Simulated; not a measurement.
**Nudged elastic band of Mg7O8 (part 1 of 2)**

Mg7O8 (defect cell, 15 atoms in the cell), computed with DFT with PBE, PAW plane waves, no spin polarisation.

The structure derives from an entry of the Crystallography Open Database.

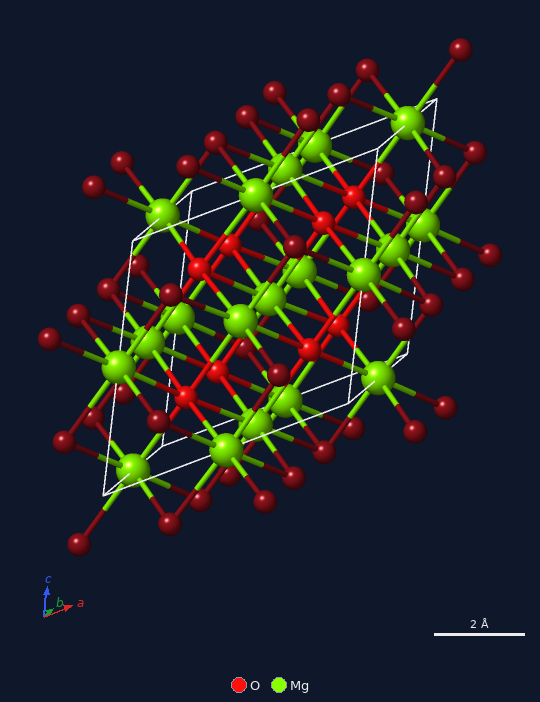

The input geometry (ball-and-stick view of the cell of the calculation, seen slightly off an axis; neighbours outside the cell are drawn fainter). Near neighbours in the crystal (not all of them lie inside the picture): O has 6 Mg at 2.12 to 2.19 Å; Mg has 6 O at 2.08 to 2.19 Å; O has 5 Mg at 2.08 to 2.19 Å.

The input
```yaml
crystal:
  lattice:
    - [0.0, 4.28352056, 4.28352056]
    - [4.28352056, 0.0, 4.28352056]
    - [4.28352056, 4.28352056, 0.0]
  atoms:
    - { symbol: O, position: [0.24799121, 0.25198734, 0.2469908] }
    - { symbol: Mg, position: [0.00299997, 0.00124691, 0.50256212] }
    - { symbol: O, position: [0.24203123, 0.25017587, 0.75249336] }
    - { symbol: Mg, position: [0.00042839, 0.50622026, 0.00085224] }
    - { symbol: O, position: [0.25681054, 0.74831039, 0.24747267] }
    - { symbol: Mg, position: [0.00158668, 0.49837891, 0.5043073] }
    - { symbol: O, position: [0.24603393, 0.75232592, 0.74723584] }
    - { symbol: Mg, position: [0.50278937, 0.00191285, -0.00372876] }
    - { symbol: O, position: [0.75001276, 0.25564151, 0.25132723] }
    - { symbol: Mg, position: [0.50169713, -0.00569235, 0.50460987] }
    - { symbol: O, position: [0.74831173, 0.25083023, 0.74987935] }
    - { symbol: Mg, position: [0.50250992, 0.49589647, 0.00087907] }
    - { symbol: O, position: [0.74545326, 0.75539221, 0.25135253] }
    - { symbol: Mg, position: [0.49551776, 0.50792543, 0.49378709] }
    - { symbol: O, position: [0.75170825, 0.74829573, 0.75314223] }
kpoints:
  mp_grid: { grid: [3, 3, 3] }
magnetization:
  spin_polarized: false
scf:
  occupations: { method: fermi_dirac, width: 0.1 }
hamiltonian:
  pseudopotentials: { kind: paw }
  xc: pbe
basis:
  ecutwfc: 420
neb:
  images: 3
  relax_end_points: true
  climbing: true
  f_tol: 0.1
  max_iterations: 40
  order_check: false
  final_atoms:
    - { symbol: O, position: [0.24799121, 0.25198734, 0.2469908] }
    - { symbol: Mg, position: [0.00299997, 0.00124691, 0.50256212] }
    - { symbol: O, position: [0.24203123, 0.25017587, 0.75249336] }
    - { symbol: Mg, position: [0.00042839, 0.50622026, 0.00085224] }
    - { symbol: O, position: [0.25681054, 0.74831039, 0.24747267] }
    - { symbol: Mg, position: [-0.00144595, 0.00864914, 0.99973289] }
    - { symbol: O, position: [0.24603393, 0.75232592, 0.74723584] }
    - { symbol: Mg, position: [0.50278937, 0.00191285, -0.00372876] }
    - { symbol: O, position: [0.75001276, 0.25564151, 0.25132723] }
    - { symbol: Mg, position: [0.50169713, -0.00569235, 0.50460987] }
    - { symbol: O, position: [0.74831173, 0.25083023, 0.74987935] }
    - { symbol: Mg, position: [0.50250992, 0.49589647, 0.00087907] }
    - { symbol: O, position: [0.74545326, 0.75539221, 0.25135253] }
    - { symbol: Mg, position: [0.49551776, 0.50792543, 0.49378709] }
    - { symbol: O, position: [0.75170825, 0.74829573, 0.75314223] }
```

Machine: 4 threads of Intel Xeon (Sapphire Rapids), 128 GiB of memory available, shared host.

Run as:
```bash
dft run input.yaml --threads 4 --pin off --max-ram 8192MiB --backend cpu --events-out ev --progress --plain --runs-dir out
```

Output
```
Warning: neb: disabling space-group detection — the band's intermediate images generally break the endpoint symmetry, so no spatial operation reduces the k-mesh or symmetrises the density, except that a semilocal band can use its path's symmetry ahead of convergence; time reversal is kept, so that k and −k are solved as one point where they differ and the mesh holds both, and exact exchange and, on two spinor components, a DFT+U term hold to it where the run has them: on two components no moment then forms, and a state that bears one, which a typed moment (crystal.atoms[].spin; refused beside efield: under a hybrid functional) reaches, can lie lower, under hf by electronvolts; crystal.symmetry.detect: false (a key that needs symmetry detection or time reversal refuses this as the deck is read) with time_reversal: false beside it drops time reversal too
Engine: dft, x86_64-unknown-linux-gnu
Pseudopotentials: kind: paw
Pseudopotential: O, paw, valence charge 6, recommended cutoff 420 eV (normal), O.paw
Pseudopotential: Mg, paw, valence charge 10, recommended cutoff 420 eV (normal), Mg.paw
Functional definition: PBE
  parameter kappa = 0.804
  parameter beta = 0.06672455060314922
  exchange = pbe_x(kappa = kappa, mu = beta*pi^2/3)
  correlation = pbe_c(beta = beta)
parallel-image band execution: 3 concurrent image workers
NEB image 0
Crystal: 15 atoms, lattice volume = 157.193 Å³
Basis set: ecut = 420 eV, 3119 PW (Γ), exchange–correlation on 90×90×90 points (8 copies of the dense FFT grid, shifted against one another)
Bands: 74, of which v1, the nominal top of the filled ones, is band 59 counted from 1 (58 counted from 0)
Symmetry: 1 space group operations
k-points: 14 of 27 (time reversal used)
Non-local potential: O, projectors of the file, l = 0: 2, l = 1: 2, l = 2: 1
Non-local potential: Mg, projectors of the file, l = 0: 3, l = 1: 2, l = 2: 1
PAW form: soft (Blöchl's): semilocal exchange-correlation on the pseudo side does not see the compensation charge
PAW one-centre angular grid: O, 110 points (default); XC on 64 Gauss nodes
PAW one-centre angular grid: Mg, 110 points (default); XC on 64 Gauss nodes
Initial density: superposition of atomic densities (neutral atoms: chi_scale 0, normalization atom), corrected by the library's trained network
Initial wavefunctions: pseudopotential atomic-orbital guess
Functional: x = pbe(κ = 0.804, μ = 0.2195149727645171), c = pbe(β = 0.06672455060314922)
SCF iter   1: F=—  HF=-18020.790095 eV  |F-HF|=—  |Δ(HF+E_count)|=         —  Δρ=3.81e-3  dr2=9.67e-3  ethr=1.77e-3  ⟨swp⟩=5.9  Hψ=4175  notcnv=0  defer=51
preconditioner: auto → LDOS  [metal: Δε(μ)=0.031 eV  Ē_g=15.032 eV  σ=0.100 eV  W_gap=0.08  n_scr=58 (ndim 8)  ℏωp=23.3 eV  f_vac=0.019  D(μ)=10.89/eV (n_scr^D=112)  β→1.0]
SCF iter   2: F=—  HF=-18020.787295 eV  |F-HF|=—  |Δ(HF+E_count)|=   2.80e-3  Δρ=1.47e-3  dr2=1.11e-3  ethr=8.19e-6  ⟨swp⟩=2.3  Hψ=1763  notcnv=0  defer=77
SCF iter   3: F=—  HF=-18020.787093 eV  |F-HF|=—  |Δ(HF+E_count)|=   2.02e-4  Δρ=3.21e-4  dr2=1.60e-4  ethr=9.38e-7  ⟨swp⟩=2.7  Hψ=1700  notcnv=0  defer=77
SCF iter   4: F=—  HF=-18020.787080 eV  |F-HF|=—  |Δ(HF+E_count)|=   1.30e-5  Δρ=1.35e-4  dr2=3.03e-5  ethr=1.35e-7  ⟨swp⟩=2.0  Hψ=1234  notcnv=0  defer=77
SCF iter   5: F=—  HF=-18020.787174 eV  |F-HF|=—  |Δ(HF+E_count)|=   9.38e-5  Δρ=4.80e-5  dr2=2.75e-6  ethr=2.56e-8  ⟨swp⟩=2.0  Hψ=1245  notcnv=0  defer=77
SCF iter   6: F=—  HF=-18020.787174 eV  |F-HF|=—  |Δ(HF+E_count)|=   1.10e-7  Δρ=1.30e-5  dr2=2.38e-7  ethr=2.33e-9  ⟨swp⟩=2.0  Hψ=1279  notcnv=0  defer=77
SCF iter   7: F=-18020.787174 eV  HF=-18020.787174 eV  |F-HF|=6.32e-9  |Δ(HF+E_count)|=   2.64e-8  Δρ=2.96e-6  dr2=1.12e-8  ethr=8.47e-11  ⟨swp⟩=4.4  Hψ=3213  notcnv=0
SCF 1 converged in 7 iterations: F = -18020.787174 eV  dr2 = 1.12e-8
  greatest PAW one-centre occupation: 1.000 electrons in one spin orbital (limit 2), on the Mg atom at site 13 (counted from 0), in its partial waves of l = 0
NSCF: frozen V_eff on 14 k-points
NEB image 4
SCF iter   1: F=—  HF=-18020.793214 eV  |F-HF|=—  |Δ(HF+E_count)|=         —  Δρ=3.80e-3  dr2=9.01e-3  ethr=1.77e-3  ⟨swp⟩=6.0  Hψ=4227  notcnv=0  defer=43
preconditioner: auto → LDOS  [metal: Δε(μ)=0.035 eV  Ē_g=15.034 eV  σ=0.100 eV  W_gap=0.09  n_scr=58 (ndim 8)  ℏωp=23.3 eV  f_vac=0.020  D(μ)=10.90/eV (n_scr^D=112)  β→1.0]
SCF iter   2: F=—  HF=-18020.790475 eV  |F-HF|=—  |Δ(HF+E_count)|=   2.74e-3  Δρ=1.45e-3  dr2=1.06e-3  ethr=7.64e-6  ⟨swp⟩=2.2  Hψ=1760  notcnv=0  defer=74
SCF iter   3: F=—  HF=-18020.790278 eV  |F-HF|=—  |Δ(HF+E_count)|=   1.97e-4  Δρ=3.26e-4  dr2=1.57e-4  ethr=9.00e-7  ⟨swp⟩=2.7  Hψ=1703  notcnv=0  defer=74
SCF iter   4: F=—  HF=-18020.790269 eV  |F-HF|=—  |Δ(HF+E_count)|=   8.22e-6  Δρ=1.38e-4  dr2=2.99e-5  ethr=1.33e-7  ⟨swp⟩=2.0  Hψ=1246  notcnv=0  defer=74
SCF iter   5: F=—  HF=-18020.790366 eV  |F-HF|=—  |Δ(HF+E_count)|=   9.68e-5  Δρ=4.99e-5  dr2=3.00e-6  ethr=2.54e-8  ⟨swp⟩=2.0  Hψ=1246  notcnv=0  defer=74
SCF iter   6: F=—  HF=-18020.790366 eV  |F-HF|=—  |Δ(HF+E_count)|=   1.27e-7  Δρ=1.36e-5  dr2=2.60e-7  ethr=2.55e-9  ⟨swp⟩=2.0  Hψ=1271  notcnv=0  defer=74
SCF iter   7: F=-18020.790366 eV  HF=-18020.790366 eV  |F-HF|=7.32e-9  |Δ(HF+E_count)|=   2.03e-8  Δρ=3.09e-6  dr2=1.27e-8  ethr=8.47e-11  ⟨swp⟩=4.6  Hψ=3228  notcnv=0
SCF 2 converged in 7 iterations: F = -18020.790366 eV  dr2 = 1.27e-8
[... from here on the iterations of each SCF are left out, up to the last one ...]
NSCF: frozen V_eff on 14 k-points
NEB end point (image 0): max|allowed force component| = 1.329e0 eV/Å (the criterion of neb.relax_end_points is 2.000e-2)
NEB end point (image 4): max|allowed force component| = 1.234e0 eV/Å (the criterion of neb.relax_end_points is 2.000e-2)
NEB image 0, for its relaxation
Initial density: handed on by an earlier stage of this run
Initial wavefunctions: those handed on with the density
preconditioner: auto → LDOS  [metal: Δε(μ)=0.021 eV  Ē_g=15.040 eV  σ=0.100 eV  W_gap=0.05  n_scr=58 (ndim 8)  ℏωp=23.3 eV  f_vac=0.019  D(μ)=10.91/eV (n_scr^D=112)  β→1.0]
SCF 3 converged in 2 iterations: F = -18020.787174 eV  dr2 = 4.61e-9
NEB image 0, for its relaxation
preconditioner: auto → LDOS  [metal: Δε(μ)=0.064 eV  Ē_g=15.173 eV  σ=0.100 eV  W_gap=0.16  n_scr=58 (ndim 8)  ℏωp=23.3 eV  f_vac=0.027  D(μ)=10.70/eV (n_scr^D=112)  β→1.0]
SCF 4 converged in 8 iterations: F = -18021.096990 eV  dr2 = 9.33e-8
NEB image 0, for its relaxation
preconditioner: auto → LDOS  [metal: Δε(μ)=0.060 eV  Ē_g=15.180 eV  σ=0.100 eV  W_gap=0.15  n_scr=58 (ndim 8)  ℏωp=23.3 eV  f_vac=0.028  D(μ)=10.66/eV (n_scr^D=112)  β→1.0]
SCF 5 converged in 8 iterations: F = -18021.141911 eV  dr2 = 9.75e-8
NEB image 0
preconditioner: auto → LDOS  [metal: Δε(μ)=0.068 eV  Ē_g=15.173 eV  σ=0.100 eV  W_gap=0.17  n_scr=58 (ndim 8)  ℏωp=23.3 eV  f_vac=0.028  D(μ)=10.85/eV (n_scr^D=112)  β→1.0]
SCF 6 converged in 2 iterations: F = -18021.141911 eV  dr2 = 2.32e-8
NSCF: frozen V_eff on 14 k-points
NEB end point (image 0): relaxed in 18 SCF iterations, 0.354737 eV lower, largest move of an atom 0.131 Å; not tested for a saddle point
NEB image 4, for its relaxation
preconditioner: auto → LDOS  [metal: Δε(μ)=0.024 eV  Ē_g=15.042 eV  σ=0.100 eV  W_gap=0.06  n_scr=58 (ndim 8)  ℏωp=23.3 eV  f_vac=0.019  D(μ)=10.92/eV (n_scr^D=112)  β→1.0]
SCF 7 converged in 2 iterations: F = -18020.790366 eV  dr2 = 4.51e-9
NEB image 4, for its relaxation
preconditioner: auto → LDOS  [metal: Δε(μ)=0.062 eV  Ē_g=15.172 eV  σ=0.100 eV  W_gap=0.15  n_scr=58 (ndim 8)  ℏωp=23.3 eV  f_vac=0.026  D(μ)=10.75/eV (n_scr^D=112)  β→1.0]
SCF 8 converged in 8 iterations: F = -18021.093666 eV  dr2 = 2.30e-8
NEB image 4, for its relaxation
preconditioner: auto → LDOS  [metal: Δε(μ)=0.069 eV  Ē_g=15.180 eV  σ=0.100 eV  W_gap=0.17  n_scr=58 (ndim 8)  ℏωp=23.3 eV  f_vac=0.028  D(μ)=10.77/eV (n_scr^D=112)  β→1.0]
SCF 9 converged in 8 iterations: F = -18021.141675 eV  dr2 = 3.98e-8
NEB image 4
preconditioner: auto → LDOS  [metal: Δε(μ)=0.067 eV  Ē_g=15.173 eV  σ=0.100 eV  W_gap=0.16  n_scr=58 (ndim 8)  ℏωp=23.3 eV  f_vac=0.028  D(μ)=10.85/eV (n_scr^D=112)  β→1.0]
SCF 10 converged in 2 iterations: F = -18021.141675 eV  dr2 = 1.49e-8
NSCF: frozen V_eff on 14 k-points
NEB end point (image 4): relaxed in 18 SCF iterations, 0.351309 eV lower, largest move of an atom 0.120 Å; not tested for a saddle point
NEB image 1
preconditioner: auto → LDOS  [metal: Δε(μ)=0.025 eV  Ē_g=15.039 eV  σ=0.100 eV  W_gap=0.06  n_scr=58 (ndim 8)  ℏωp=23.3 eV  f_vac=0.024  D(μ)=9.67/eV (n_scr^D=112)  β→1.0]
SCF 11 converged in 8 iterations: F = -18019.549579 eV  dr2 = 2.29e-8
NEB image 2
preconditioner: auto → LDOS  [metal: Δε(μ)=0.091 eV  Ē_g=14.737 eV  σ=0.100 eV  W_gap=0.22  n_scr=58 (ndim 8)  ℏωp=23.3 eV  f_vac=0.027  D(μ)=8.78/eV (n_scr^D=64)  β→1.0]
SCF 12 converged in 8 iterations: F = -18016.905738 eV  dr2 = 2.71e-8
NEB image 3
preconditioner: auto → LDOS  [metal: Δε(μ)=0.025 eV  Ē_g=15.039 eV  σ=0.100 eV  W_gap=0.06  n_scr=58 (ndim 8)  ℏωp=23.3 eV  f_vac=0.023  D(μ)=9.67/eV (n_scr^D=112)  β→1.0]
SCF 13 converged in 8 iterations: F = -18019.547034 eV  dr2 = 2.76e-8
NEB iter   1: max|band force component| = 6.478e0 eV/Å  barrier→ = 4.2362 eV  barrier← = 4.2359 eV  Δτ_max = 0.0944 Å  (42 SCF iters)
NEB image 1
preconditioner: auto → LDOS  [metal: Δε(μ)=0.039 eV  Ē_g=15.095 eV  σ=0.100 eV  W_gap=0.10  n_scr=58 (ndim 8)  ℏωp=23.3 eV  f_vac=0.024  D(μ)=10.47/eV (n_scr^D=112)  β→1.0]
SCF 14 converged in 9 iterations: F = -18020.024925 eV  dr2 = 1.09e-8
NEB image 2
preconditioner: auto → LDOS  [metal: Δε(μ)=0.055 eV  Ē_g=15.043 eV  σ=0.100 eV  W_gap=0.14  n_scr=58 (ndim 8)  ℏωp=23.3 eV  f_vac=0.027  D(μ)=10.34/eV (n_scr^D=112)  β→1.0]
SCF 15 converged in 8 iterations: F = -18018.506025 eV  dr2 = 4.58e-8
NEB image 3
preconditioner: auto → LDOS  [metal: Δε(μ)=0.039 eV  Ē_g=15.095 eV  σ=0.100 eV  W_gap=0.10  n_scr=58 (ndim 8)  ℏωp=23.3 eV  f_vac=0.023  D(μ)=10.47/eV (n_scr^D=112)  β→1.0]
SCF 16 converged in 9 iterations: F = -18020.023359 eV  dr2 = 1.18e-8
NEB iter   2: max|band force component| = 3.403e0 eV/Å  barrier→ = 2.6359 eV  barrier← = 2.6357 eV  Δτ_max = 0.1009 Å  (26 SCF iters)
[... from here on the SCF iterations and repeated set-up lines of each step are left out, up to the last step ...]
NEB image 1
SCF 17 converged in 9 iterations: F = -18020.337873 eV  dr2 = 8.40e-8
NEB image 2
SCF 18 converged in 8 iterations: F = -18019.276468 eV  dr2 = 8.97e-8
NEB image 3
SCF 19 converged in 9 iterations: F = -18020.336863 eV  dr2 = 8.70e-8
NEB iter   3: max|band force component| = 5.868e-1 eV/Å  barrier→ = 1.8654 eV  barrier← = 1.8652 eV  Δτ_max = 0.0495 Å  (26 SCF iters)
NEB image 1
SCF 20 converged in 8 iterations: F = -18020.397261 eV  dr2 = 7.96e-8
NEB image 2
SCF 21 converged in 8 iterations: F = -18019.381354 eV  dr2 = 4.30e-8
NEB image 3
SCF 22 converged in 8 iterations: F = -18020.396640 eV  dr2 = 7.60e-8
NEB iter   4: max|band force component| = 9.786e-2 eV/Å  barrier→ = 1.7606 eV  barrier← = 1.7603 eV  CI = image 2  Δτ_max = 0.0207 Å  (24 SCF iters)
NEB image 2
iter 1 solved again at ethr=4.40e-5 eV; its pass at ethr=3.10e-3 eV (dr2=5.19e-2 eV) is discarded
SCF iter   1: F=—  HF=-18019.391168 eV  |F-HF|=—  |Δ(HF+E_count)|=         —  Δρ=4.78e-3  dr2=5.16e-2  ethr=4.40e-5  ⟨swp⟩=1.9  Hψ=3394  notcnv=0
preconditioner: auto → LDOS  [metal: Δε(μ)=0.041 eV  Ē_g=14.814 eV  σ=0.100 eV  W_gap=0.10  n_scr=58 (ndim 8)  ℏωp=23.3 eV  f_vac=0.027  D(μ)=9.83/eV (n_scr^D=112)  β→1.0]
SCF iter   2: F=—  HF=-18019.388272 eV  |F-HF|=—  |Δ(HF+E_count)|=   2.90e-3  Δρ=1.26e-3  dr2=1.40e-3  ethr=4.37e-5  ⟨swp⟩=1.0  Hψ=1036  notcnv=0
SCF iter   3: F=—  HF=-18019.388444 eV  |F-HF|=—  |Δ(HF+E_count)|=   1.72e-4  Δρ=4.99e-4  dr2=6.50e-4  ethr=1.18e-6  ⟨swp⟩=2.0  Hψ=1465  notcnv=0
SCF iter   4: F=—  HF=-18019.388398 eV  |F-HF|=—  |Δ(HF+E_count)|=   4.55e-5  Δρ=1.15e-4  dr2=2.04e-5  ethr=5.51e-7  ⟨swp⟩=1.0  Hψ=1036  notcnv=0
SCF iter   5: F=—  HF=-18019.388514 eV  |F-HF|=—  |Δ(HF+E_count)|=   1.16e-4  Δρ=2.52e-5  dr2=7.47e-7  ethr=1.73e-8  ⟨swp⟩=2.1  Hψ=1331  notcnv=0
SCF iter   6: F=—  HF=-18019.388515 eV  |F-HF|=—  |Δ(HF+E_count)|=   1.59e-7  Δρ=8.76e-6  dr2=1.47e-7  ethr=8.47e-11  ⟨swp⟩=4.0  Hψ=3209  notcnv=0
SCF iter   7: F=-18019.388515 eV  HF=-18019.388515 eV  |F-HF|=2.38e-8  |Δ(HF+E_count)|=   3.04e-9  Δρ=3.57e-6  dr2=2.69e-8  ethr=8.47e-11  ⟨swp⟩=3.2  Hψ=2771  notcnv=0
SCF 23 converged in 7 iterations: F = -18019.388515 eV  dr2 = 2.69e-8
NEB image 1
NSCF: frozen V_eff on 14 k-points
NEB image 3
NSCF: frozen V_eff on 14 k-points
NEB image 2
NSCF: frozen V_eff on 14 k-points
the band table was solved once a step of the walk had ended and its energy, with any forces and stress, was formed, with the checks that follow a solve (3992 applications of the Hamiltonian). They found nothing against the state; the energy, forces and stress were not computed again (output.eigenvalues in the input reference)
NEB iter   5: max|band force component| = 7.403e-2 eV/Å  barrier→ = 1.7534 eV  barrier← = 1.7532 eV  CI = image 2  Δτ_max = 0.0000 Å  (7 SCF iters)
```

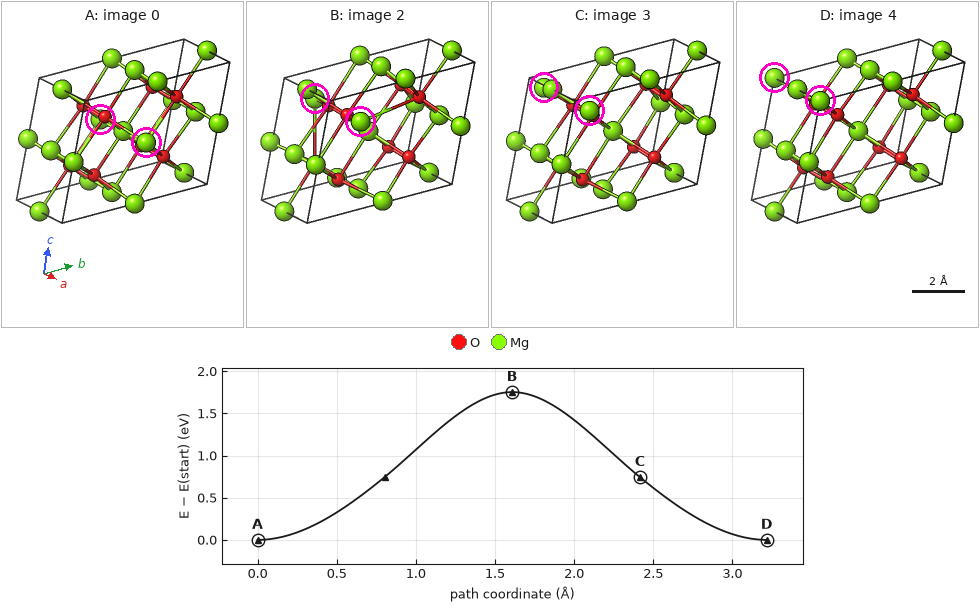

Images of the last band (counted from 0; ball-and-stick, reduced simulation cell, seen at an oblique angle), with the moving atom and its periodic copies ringed, above the energy along the path; the line is a cubic interpolation that uses the forces. The highest image is number 2, 1.753 eV above the start and 1.753 eV above the end (the climbing image); start and end have the same energy. The path is 3.22 Å long, and Mg6 moves most (3.02 Å). The band converged in 5 iterations.

Timing: the run behind this (15 atoms in its input) took 68 s (wall time) on 4 threads of Intel Xeon Platinum 8488C (Sapphire Rapids). The machine was shared, so the time is rough. The program was a development build.
